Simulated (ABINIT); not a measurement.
# BaFeO3 (P1) in ABINIT: single point with PBEsol

Aim: the single point of BaFeO3 with PBEsol.

Program: ABINIT 10.8.3 (patched build). These are calculated values, not measurements. Logs are shortened: lines on timing, memory, paths and dates and some standing lists are left out, and cuts for length are marked. The log counts tension as positive stress, the text compression.

### Step 1. The cell of the first run

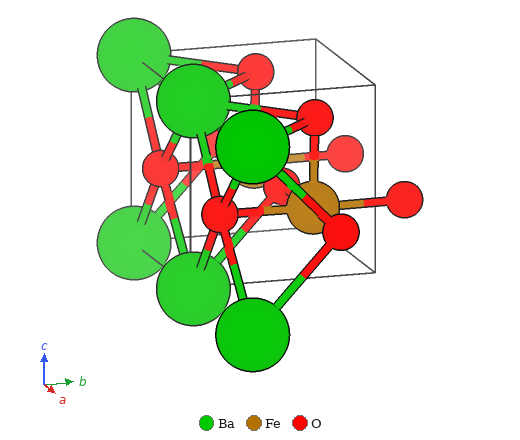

The structure, seen slightly off an axis (barium green, iron orange, oxygen red).

### Step 2. Single point, PBEsol, collinear spin, ferromagnetic start (atoms moved at random, drawn with an rms of 0.05 Å)

Input file run.abi:

```
# Pseudopotentials
pp_dirpath "./"
pseudos "Ba.GGA_PBE-JTH.xml, Fe.GGA_PBE-JTH.xml, O.GGA_PBE-JTH.xml"

# Structure
acell 7.596699021 7.596699021 7.596699021
rprim
     1.0000000000     0.0000000000     0.0000000000
     0.0000000000     1.0000000000     0.0000000000
     0.0000000000     0.0000000000     1.0000000000
ntypat 3
znucl 56 26 8
natom 5
typat 1 2 3 3 3
xred
    -0.0018700000     0.0161630000    -0.0092520000
     0.5005160000     0.5030510000     0.5081850000
     0.5155220000    -0.0062190000     0.5154610000
    -0.0009770000     0.4941280000     0.5001240000
     0.5050590000     0.5119000000    -0.0132590000
chkprim 0
chksymtnons 0
tolsym 1.0e-6

# Plane-wave basis
ecut 26.0
pawecutdg 48.0
pawxcdev 0

# k points
kptopt 1
ngkpt 7 7 7
nshiftk 1
shiftk 0.0 0.0 0.0

# Exchange and correlation
ixc -116133

# Bands and occupations
nband 28
occopt 3
tsmear 0.00183747

# Spin
nsppol 2
spinat
     0.0000000000     0.0000000000     0.0000000000
     0.0000000000     0.0000000000     3.0000000000
     0.0000000000     0.0000000000     0.0000000000
     0.0000000000     0.0000000000     0.0000000000
     0.0000000000     0.0000000000     0.0000000000

# SCF cycle
nstep 100
tolvrs 1.0e-9

# Output
iomode 3
prtwf 0
prteig 0
prtebands 0
enunit 1
prtden 1
prtvha 1
prtvclmb 1
prtpot 1
```

Potentials or basis: JTH PAW PBE v2.0.

On the command line:

```console
> mpirun --bind-to none -np 4 abinit run.abi > log 2>&1
```

run.abo:

```text
.Version 10.8.3 of ABINIT
 Symmetries : space group P1 (#  1); Bravais aP (primitive triclinic)
================================================================================
 Values of the parameters that define the memory need of the present run
     intxc =       0    ionmov =       0      iscf =      17    lmnmax =      18
     lnmax =       6     mgfft =      36  mpssoang =       3    mqgrid =    3001
     natom =       5  nloc_mem =       2    nspden =       2   nspinor =       1
    nsppol =       2      nsym =       1    n1xccc =       1    ntypat =       3
    occopt =       3   xclevel =       2
       mpw =        2790          nfft =       46656          nkpt =         172
Pmy_natom=         2
 PAW method is used; the additional fine FFT grid is defined by:
   mgfftf=        48    nfftf =    110592
================================================================================
================================================================================

--------------------------------------------------------------------------------
------------- Echo of variables that govern the present computation ------------
--------------------------------------------------------------------------------
 -outvars: echo values of preprocessed input variables --------
            acell      7.5966990210E+00  7.5966990210E+00  7.5966990210E+00 Bohr
              amu      1.37327000E+02  5.58470000E+01  1.59994000E+01
          chkprim           0
      chksymtnons           0
             ecut      2.60000000E+01 Hartree
           enunit           1
                       outvar_i_n : Printing only first  50 k-points.
              ixc     -116133
                       outvar_i_n : Printing only first  50 k-points.
         kptrlatt        7    0    0      0    7    0      0    0    7
          kptrlen      5.31768931E+01
            natom           5
            nband          28
            ngfft          36      36      36
          ngfftdg          48      48      48
             nkpt         172
           nspden           2
           nsppol           2
            nstep         100
             nsym           1
           ntypat           3
                       prtocc : prtvol=0, do not print more k-points.
                       1.000000  1.000000  1.000000  1.000000  1.000000  1.000000
                       1.000000  1.000000  1.000000  1.000000  1.000000  1.000000
                       1.000000  1.000000  1.000000  1.000000  1.000000  1.000000
                       1.000000  1.000000  1.000000  1.000000  0.000000  0.000000
                       0.000000  0.000000  0.000000  0.000000
                       1.000000  1.000000  1.000000  1.000000  1.000000  1.000000
                       1.000000  1.000000  1.000000  1.000000  1.000000  1.000000
                       1.000000  1.000000  1.000000  1.000000  1.000000  1.000000
                       1.000000  1.000000  1.000000  1.000000  0.000000  0.000000
                       0.000000  0.000000  0.000000  0.000000
                       1.000000  1.000000  1.000000  1.000000  1.000000  1.000000
                       1.000000  1.000000  1.000000  1.000000  1.000000  1.000000
                       1.000000  1.000000  1.000000  1.000000  1.000000  1.000000
                       1.000000  1.000000  1.000000  1.000000  0.000000  0.000000
                       0.000000  0.000000  0.000000  0.000000
                       1.000000  1.000000  1.000000  1.000000  1.000000  1.000000
                       1.000000  1.000000  1.000000  1.000000  1.000000  1.000000
[... 218 lines left out ...]
                       1.000000  1.000000  1.000000  1.000000  1.000000  1.000000
                       1.000000  1.000000  1.000000  1.000000  1.000000  1.000000
                       1.000000  1.000000  1.000000  1.000000  1.000000  1.000000
                       1.000000  1.000000  1.000000  1.000000  0.000000  0.000000
                       0.000000  0.000000  0.000000  0.000000
                       1.000000  1.000000  1.000000  1.000000  1.000000  1.000000
                       1.000000  1.000000  1.000000  1.000000  1.000000  1.000000
                       1.000000  1.000000  1.000000  1.000000  1.000000  1.000000
                       1.000000  1.000000  1.000000  1.000000  0.000000  0.000000
                       0.000000  0.000000  0.000000  0.000000
                       1.000000  1.000000  1.000000  1.000000  1.000000  1.000000
                       1.000000  1.000000  1.000000  1.000000  1.000000  1.000000
                       1.000000  1.000000  1.000000  1.000000  1.000000  1.000000
                       1.000000  1.000000  1.000000  1.000000  0.000000  0.000000
                       0.000000  0.000000  0.000000  0.000000
                       prtocc : prtvol=0, do not print more k-points.
           occopt           3
        pawecutdg      4.80000000E+01 Hartree
         pawxcdev           0
        prtebands           0
           prteig           0
           prtpot           1
         prtvclmb           1
           prtvha           1
            prtwf           0
          spgroup           1
[... 188 lines left out ...]
================================================================================

 ----iterations are completed or convergence reached----

 Mean square residual over all n,k,spin=   14.476E-08; max=  35.738E-05
 reduced coordinates (array xred) for    5 atoms
      -0.001870000000      0.016163000000     -0.009252000000
       0.500516000000      0.503051000000      0.508185000000
       0.515522000000     -0.006219000000      0.515461000000
      -0.000977000000      0.494128000000      0.500124000000
       0.505059000000      0.511900000000     -0.013259000000
 rms dE/dt=  3.6436E-02; max dE/dt=  7.0715E-02; dE/dt below (all hartree)
    1      -0.018322800425      0.045811256444     -0.040031151413
    2      -0.020218805338     -0.042746599458     -0.032342974379
    3       0.053370554611     -0.020759238047      0.070714888583
    4      -0.035145068161     -0.015872469531      0.024873301396
    5       0.021061375527      0.035619427447     -0.022280188108

 cartesian coordinates (angstrom) at end:
    1     -0.00751739999490     0.06497525995596    -0.03719303997479
    2      2.01207431863615     2.02226501862924     2.04290369861525
    3      2.07239843859526    -0.02500037998305     2.07215321859543
    4     -0.00392753999734     1.98639455865356     2.01049847863722
    5      2.03033717862377     2.05783799860513    -0.05330117996387

 cartesian forces (hartree/bohr) at end:
    1      0.00243156292188    -0.00597638276149     0.00529413190093
    2      0.00268114565610     0.00568102997233     0.00428209009004
    3     -0.00700587231651     0.00278669898066    -0.00928404734379
    4      0.00464598101170     0.00214342372346    -0.00324963857483
    5     -0.00275281727317    -0.00463476991496     0.00295746392765
 frms,max,avg= 4.7961313E-03 9.2840473E-03  -1.962E-05 -5.403E-05 -2.459E-05 h/b

 cartesian forces (eV/Angstrom) at end:
    1      0.12503599272645    -0.30731795783386     0.27223520802264
    2      0.13787005293546     0.29213030677028     0.22019392569882
    3     -0.36025643923453     0.14329782311677    -0.47740490928930
    4      0.23890594923938     0.11021927941297    -0.16710313418192
    5     -0.14155555566676    -0.23832945146616     0.15207890974976
 frms,max,avg= 2.4662699E-01 4.7740491E-01  -1.009E-03 -2.779E-03 -1.264E-03 e/A
 length scales=  7.596699021000  7.596699021000  7.596699021000 bohr
              =  4.019999997275  4.019999997275  4.019999997275 angstroms
 Fermi (or HOMO) energy (eV) =   3.79663   Average Vxc (eV)= -11.47387
 Eigenvalues (   eV  ) for nkpt= 172  k points, SPIN UP:
 kpt#   1, nband= 28, wtk=  0.00292, kpt=  0.0000  0.0000  0.0000 (reduced coord)
 -86.11809  -52.22128  -52.21256  -52.20929  -21.24886  -13.88869  -12.89140  -12.85437
  -6.44718   -6.43826   -6.43044   -0.08662    0.00214    0.08761    0.20180    0.25954
   0.37811    1.27638    1.31932    2.12080    2.13253    2.14850    2.99494    3.00100
   3.02873    8.49172    8.53364    9.68244
 prteigrs : prtvol=0 or 1, do not print more k-points.

 Eigenvalues (   eV  ) for nkpt= 172  k points, SPIN DOWN:
 kpt#   1, nband= 28, wtk=  0.00292, kpt=  0.0000  0.0000  0.0000 (reduced coord)
 -82.39337  -48.59401  -48.58061  -48.57599  -21.23083  -13.57362  -12.52545  -12.50127
  -6.41522   -6.40725   -6.39961    0.27473    0.29847    0.31796    2.44011    2.46704
   2.51750    3.05988    3.20845    3.27269    3.53575    3.60715    3.75185    4.38608
   4.43582    8.56046    8.60385   10.10666
 prteigrs : prtvol=0 or 1, do not print more k-points.

--- !EnergyTerms
iteration_state     : {dtset: 1, }
comment             : Components of total free energy in Hartree
kinetic             :  4.35443307379766E+01
hartree             :  5.45944719969536E+01
xc                  : -2.16079182318053E+01
Ewald energy        : -1.29087589827186E+02
psp_core            :  1.06929901392044E+01
local_psp           : -1.49682512175890E+02
PAW spherical_terms : -7.05972989524098E+00
internal            : -1.98605957255987E+02
'-kT*entropy'       : -1.67509470144231E-04
total_energy        : -1.98606124765457E+02
total_energy_eV     : -5.40434797181035E+03
...

--- !EnergyTermsDC
iteration_state     : {dtset: 1, }
comment             : '"Double-counting" decomposition of free energy'
band_energy         : -2.23148955950847E+01
Ewald energy        : -1.29087589827186E+02
psp_core            :  1.06929901392044E+01
xc_dc               : -5.21957413696798E+01
PAW spherical_terms : -5.70072168381179E+00
internal            : -1.98605958336557E+02
'-kT*entropy'       : -1.67509470144231E-04
total_energy_dc     : -1.98606125846028E+02
total_energy_dc_eV  : -5.40434800121417E+03
...

--- !EnergyTermsWithPAWCore
iteration_state     : {dtset: 1, }
comment             : 'Components of total free energy, including PAW core contributions'
Total energy        : -9.62925041168447E+03
Total energy DC     : -9.62925041276504E+03
Total energy (eV)   : -2.62025252211618E+05
Total energy DC (eV): -2.62025252241021E+05
...

 Cartesian components of stress tensor (hartree/bohr^3)
  sigma(1 1)=  3.76273637E-04  sigma(3 2)=  1.32372012E-05
  sigma(2 2)=  3.67544644E-04  sigma(3 1)= -3.65279453E-06
  sigma(3 3)=  3.43216459E-04  sigma(2 1)=  1.96993150E-06

-Cartesian components of stress tensor (GPa)         [Pressure= -1.0661E+01 GPa]
- sigma(1 1)=  1.10703526E+01  sigma(3 2)=  3.89451904E-01
- sigma(2 2)=  1.08135368E+01  sigma(3 1)= -1.07468926E-01
- sigma(3 3)=  1.00977768E+01  sigma(2 1)=  5.79573858E-02

== END DATASET(S) ==============================================================
================================================================================

 -outvars: echo values of variables after computation  --------
            acell      7.5966990210E+00  7.5966990210E+00  7.5966990210E+00 Bohr
           etotal     -1.9860612585E+02
            fcart      2.4315629219E-03 -5.9763827615E-03  5.2941319009E-03
                       2.6811456561E-03  5.6810299723E-03  4.2820900900E-03
                      -7.0058723165E-03  2.7866989807E-03 -9.2840473438E-03
                       4.6459810117E-03  2.1434237235E-03 -3.2496385748E-03
                      -2.7528172732E-03 -4.6347699150E-03  2.9574639277E-03
           strten      3.7627363666E-04  3.6754464413E-04  3.4321645864E-04
                       1.3237201154E-05 -3.6527945337E-06  1.9699315020E-06
           xangst     -7.5173999949E-03  6.4975259956E-02 -3.7193039975E-02
                       2.0120743186E+00  2.0222650186E+00  2.0429036986E+00
                       2.0723984386E+00 -2.5000379983E-02  2.0721532186E+00
                      -3.9275399973E-03  1.9863945587E+00  2.0104984786E+00
                       2.0303371786E+00  2.0578379986E+00 -5.3301179964E-02
             xred     -1.8700000000E-03  1.6163000000E-02 -9.2520000000E-03
                       5.0051600000E-01  5.0305100000E-01  5.0818500000E-01
                       5.1552200000E-01 -6.2190000000E-03  5.1546100000E-01
                      -9.7700000000E-04  4.9412800000E-01  5.0012400000E-01
                       5.0505900000E-01  5.1190000000E-01 -1.3259000000E-02
 Calculation completed.
```

Wall time 8.5 min (4 MPI ranks of Intel Xeon 6975P-C (Granite Rapids), shared host); peak memory 1.3 GiB.

What came out:

```yaml
Free_energy: -5404.3480 eV
Pressure: -10.7 GPa
Largest_force: 0.615 eV/Å
Band_gap_on_the_k_mesh: none (metal or under the smearing width)
Net_moment: 3.86 μB per cell
Site_moments: Ba +0.01; Fe +3.15; O +0.16, +0.17 μB
Valence_electrons_inside_the_program's_atomic_spheres: Ba 6.52; Fe 14.11; O 4.47, 4.48
```

Forces on the atoms (eV/Å):
```
Ba   0.125 -0.307  0.272
Fe   0.138  0.292  0.220
O   -0.360  0.143 -0.477
O    0.239  0.110 -0.167
O   -0.142 -0.238  0.152
```

Stress tensor (GPa, compression positive):
```
-11.07  -0.06   0.11
 -0.06 -10.81  -0.39
  0.11  -0.39 -10.10
```

Levels at points of the mesh, in eV from the Fermi level:
Spin up:
```
           k point  band 22  band 23  band 24  band 25  band 26  band 27
(0.00, 0.00, 0.00)    -1.65    -0.80    -0.80    -0.77     4.70     4.74
```
Spin down:
```
           k point  band 18  band 19  band 20  band 21  band 22  band 23
(0.00, 0.00, 0.00)    -0.74    -0.59    -0.52    -0.26    -0.19    -0.04
```

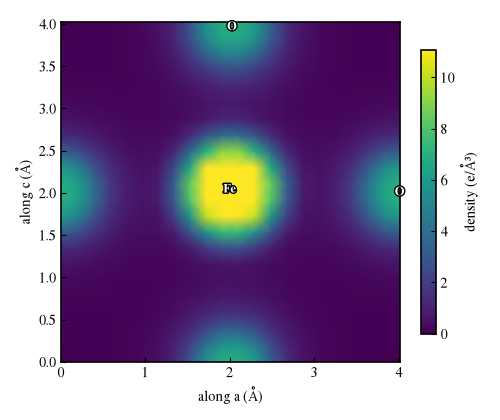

Electron density as the program wrote it (valence pseudo-density with compensation charges) in the ac plane at y = 0.494 (fractional), which holds Fe and O.

Caveat: this set's barium file shifts pressures by 1.5 GPa and gaps by 0.1 eV against other sets; the PAW data sets were made with another functional, which shifts forces and pressure a little; a cell with one magnetic atom can't hold antiferromagnetic order, which such compounds often take; semilocal functionals often make such compounds metallic where correlation or magnetic order opens a gap, which also shifts bond lengths. The run has no spin-orbit coupling, so splittings on Ba are missing.
